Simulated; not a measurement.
## Electronic structure of CdSe in real space

Input

```
crystal:
  lattice:
    - [0.0, 2.873958, 2.873958]
    - [2.873958, 0.0, 2.873958]
    - [2.873958, 2.873958, 0.0]
  atoms:
    - { symbol: Cd, position: [0.0, 0.0, 0.0] }
    - { symbol: Se, position: [0.5, 0.5, 0.5] }
hamiltonian:
  xc: pbe
  pseudopotentials: { kind: paw }
kpoints:
  mp_grid: { grid: [8, 8, 8] }
scf:
  occupations: { method: gaussian, width: 0.012 }
output:
  forces: true
  stress: true
  eigenvalues: true
  write_density: true
  write_potential: true
  elf: true
  volumetric_format: npy
```

Command:

```sh
dft run input.yaml --threads 2 --pin off --max-ram 5632MiB --backend cpu --events-out ev --progress --plain --runs-dir out
```

Below, planes, directions and counts refer to the conventional cell (a = 5.75 Å, b = 5.75 Å, c = 5.75 Å, α = 90.00°, β = 90.00°, γ = 90.00°).

Space group Fm-3m; a cell that goes back to a database of computed crystals (as listed there, or changed since), not necessarily the ambient phase.

All numbers below come from Kohn-Sham DFT of a periodic cell, PBE, built-in PAW.

The density is the valence pseudo-density of a PAW calculation; it isn't the true density close to the nuclei.

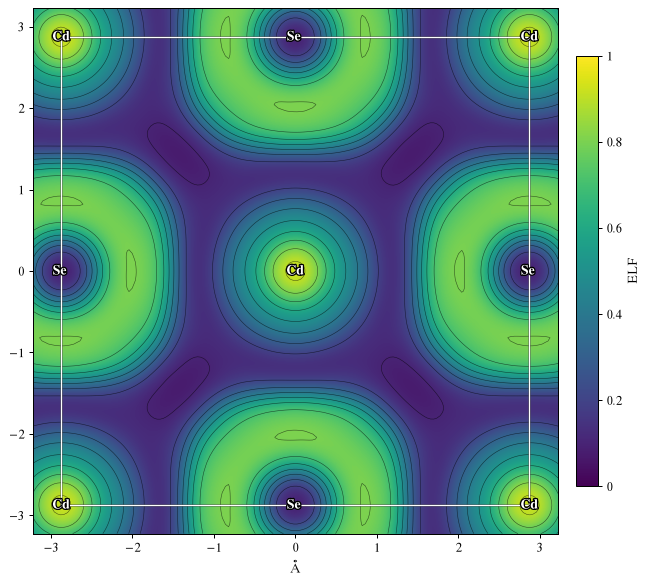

Figure 1. ELF on the (001) plane of the conventional cell.

> What does the map show?

- The plane passes through Cd and Se nuclei.
- Cd–Se (2.87 Å): the ELF is about 0.30 at the midpoint and 0.15 at its lowest between the atoms.
- The features right at Cd lie inside the PAW spheres, where the map follows smoothed inner orbitals and isn't to be read closely.

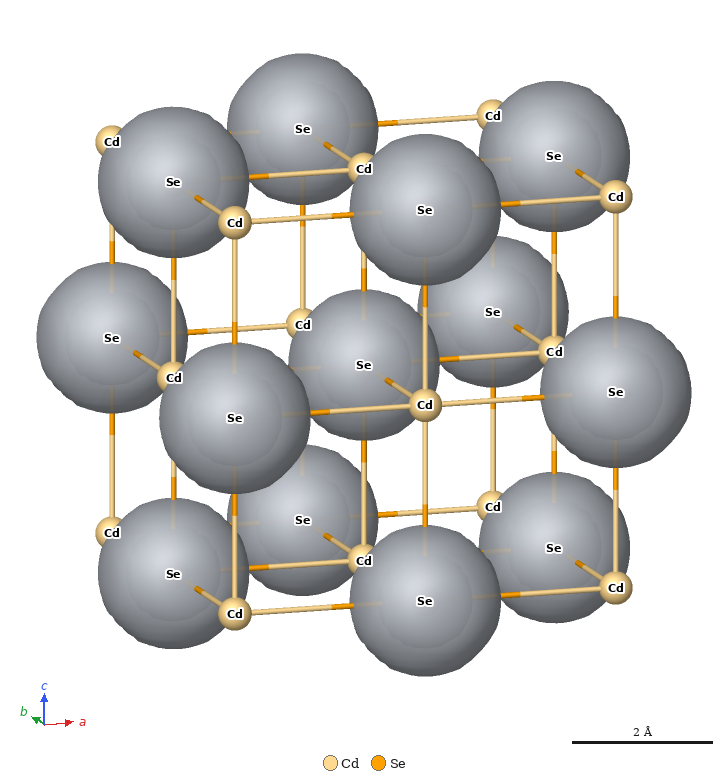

Figure 2. Isosurface of the ELF at 0.75 (grey), seen slightly off an axis. Core shells and regions of very low density are left out. Sticks mark near contacts.

> Identify the bonds, lone pairs and shells in this picture.

The ELF exceeds this value in four regions wrapped around Se (the valence shell of each), counted in one cell of 8 atoms. Regions shared between cells count once.

The PBE single point behind this (2 atoms in its input) needed 1.3 s of wall time on 2 threads of Arm Neoverse V1, with a peak memory of 0.32 GiB. The host was shared, and the program was a development build.
